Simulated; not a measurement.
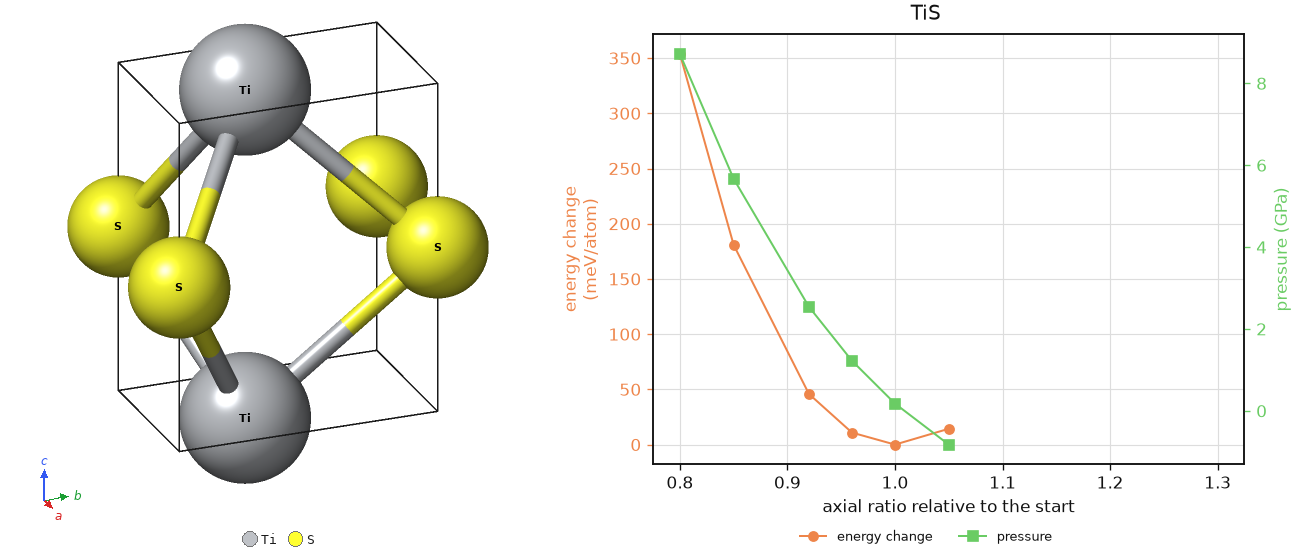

The picture above shows the energy change and pressure against relative axial ratio for TiS, space group P-6m2 (No. 187). The cell is drawn beside the plot.

The given structure:
```yaml
crystal:
  lattice:
    - [3.26717, 0.00000, 0.00000]
    - [-1.63359, 2.82945, 0.00000]
    - [0.00000, 0.00000, 3.21706]
  atoms:
    - { symbol: Ti, position: [0.66667, 0.33333, 0.00000] }
    - { symbol: S, position: [0.00000, 0.00000, 0.50000] }
```

Method: deformation of a crystal at fixed volume, lengths along the axis scaled against those across it, fractional coordinates fixed, by plane-wave density functional theory with PAW datasets, free energies less that of the undisturbed cell, pressure positive in compression; scalar-relativistic. Level: PBE, no spin polarisation.

```json
{"setting": "wave cutoff", "value": "420 eV"}
{"setting": "k mesh", "value": "18×18×16"}
{"setting": "occupations", "value": "Gaussian"}
{"setting": "smearing width", "value": "0.15 eV"}
{"setting": "k shift", "value": "(0, 0, 0) (mesh steps)"}
{"setting": "start", "value": "as given"}
{"setting": "path", "value": "axial"}
{"setting": "axis direction", "value": "(0, 0, 1) (Cartesian unit vector)"}
```

The points at relative axial ratio 1.10, 1.20 and 1.30 are left out of the plot. What values does the calculation give there?

```json
{"axial ratio relative to the start": "1.10", "energy change (meV/atom)": "55", "pressure (GPa)": "-1.5"}
{"axial ratio relative to the start": "1.20", "energy change (meV/atom)": "205", "pressure (GPa)": "-2.1"}
{"axial ratio relative to the start": "1.30", "energy change (meV/atom)": "427", "pressure (GPa)": "-1.7"}
```

Caveats: reference crystal is not relaxed; the atomic fractions, and in a volume scan the shape, are frozen while scaling, which makes layered, chain and framework solids too stiff.

Time and hardware: 9 of the runs behind this (PBE single point; inputs of 2 atoms) took 4.6 to 6.6 s of wall time each (median 4.8 s), on one thread (processor not recorded). The program was a development build.
